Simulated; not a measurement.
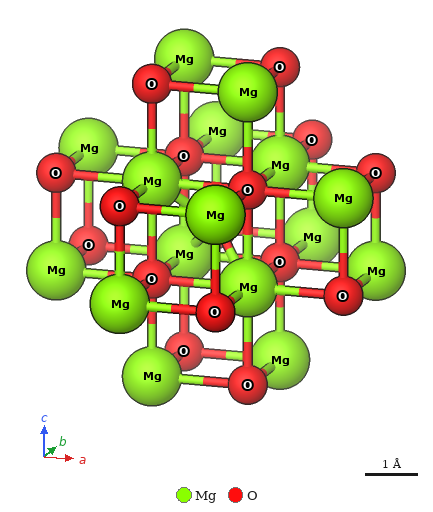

This is the input geometry for a relaxation of a defect cell of composition Mg₈O₉. Style: ball-and-stick. Shown: the atoms within 4.2 Å of the atom that moves most (axes of the conventional cell (4 times the calculation's cell) (origin shifted)), slightly off an axis. Lengths and directions refer to the drawn axes.

It is an interstitial O in Fm-3m MgO. The run prepares the start of a later molecular dynamics calculation, from a guessed geometry.

The calculation used DFT PBE-D3(BJ), scalar-relativistic, plane waves, PAW.

Input file:
```yaml
accuracy: low
crystal:
  lattice:
    - [0.0, 3.907, 3.907]
    - [3.907, 0.0, 3.907]
    - [3.907, 3.907, 0.0]
  atoms:
    - { symbol: Mg, position: [0.0, 0.0, 0.0] }
    - { symbol: O, position: [0.25, 0.25, 0.25] }
    - { symbol: Mg, position: [0.0, 0.0, 0.5] }
    - { symbol: O, position: [0.25, 0.25, 0.75] }
    - { symbol: Mg, position: [0.0, 0.5, 0.0] }
    - { symbol: O, position: [0.25, 0.75, 0.25] }
    - { symbol: Mg, position: [0.0, 0.5, 0.5] }
    - { symbol: O, position: [0.25, 0.75, 0.75] }
    - { symbol: Mg, position: [0.5, 0.0, 0.0] }
    - { symbol: O, position: [0.75, 0.25, 0.25] }
    - { symbol: Mg, position: [0.5, 0.0, 0.5] }
    - { symbol: O, position: [0.75, 0.25, 0.75] }
    - { symbol: Mg, position: [0.5, 0.5, 0.0] }
    - { symbol: O, position: [0.75, 0.75, 0.25] }
    - { symbol: Mg, position: [0.5, 0.5, 0.5] }
    - { symbol: O, position: [0.75, 0.75, 0.75] }
    - { symbol: O, position: [0.1193892, 0.1237268, 0.6261135], spin: 1.0 }
magnetization:
  spin_polarized: true
basis:
  ecutwfc: 420.0
kpoints:
  mp_grid: { grid: [2, 2, 2] }
hamiltonian:
  xc: pbe
  dispersion: d3bj
scf:
  occupations: { method: fermi_dirac, width: 0.05 }
  lower_state_search: "off"
relax:
  f_tol: 0.08
  max_steps: 25
  adjacent_minimum: "off"
output:
  write_density: true
  write_potential: true
  elf: true
  volumetric_format: npy
```

Launched with:
```bash
dft run input.yaml --threads 1 --pin off --max-ram 3072MiB --backend cpu --events-out ev --progress --plain --runs-dir out
```

Q: What does the optimiser find from here?

A: O17 moves most: 1.11 Å along [−2 −1 −1]. Largest moves by element: O 1.11 Å, Mg 0.24 Å. The cell doesn't change. Some distances before and after: Mg9–O17 3.242 → 1.981 Å, Mg1–O17 1.687 → 2.828 Å, O12–O17 1.667 → 2.491 Å, O4–O17 1.718 → 2.494 Å. New near contacts form: Mg9–O17 (3.24 → 1.98 Å), O2–O17 (1.70 → 1.35 Å). Near contacts open: Mg1–O17 (1.69 → 2.83 Å). Among the angles between lasting bonds that change: O6–Mg3–O17 125.9° → 85.2°, Mg7–O2–Mg9 180.0° → 140.2°, O14–Mg11–O17 124.6° → 85.2°. The energy falls by 8.400 eV per cell of the calculation in 14 accepted moves (16 points after the start). The largest force component goes from 6 to 0.049 eV/Å. The line search rejected the trial step at point 11 of the run, counted from 0. 1 step only repeated the SCF at the same geometry. The program noted that the starting moments weren't kept.

The end point in the same view:

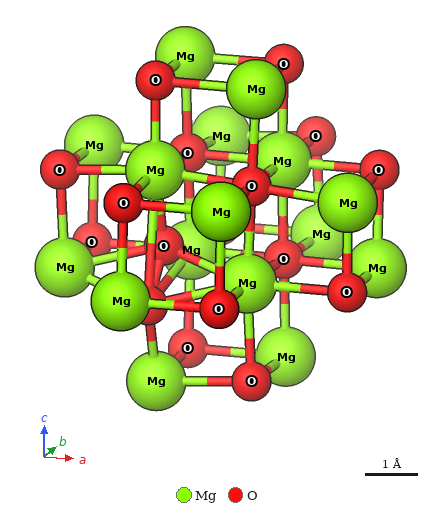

Limits of the set-up: the program's low-accuracy preset was used; the periodic images lie only 5.5 Å apart, so the values are limited by the cell's size.

A run of the PBE-D3(BJ) relaxation behind this (17 atoms in its input) needed 3.2 min (wall time) on one thread of Arm Neoverse V1. The host was shared, so the time is rough. The program was a development build.
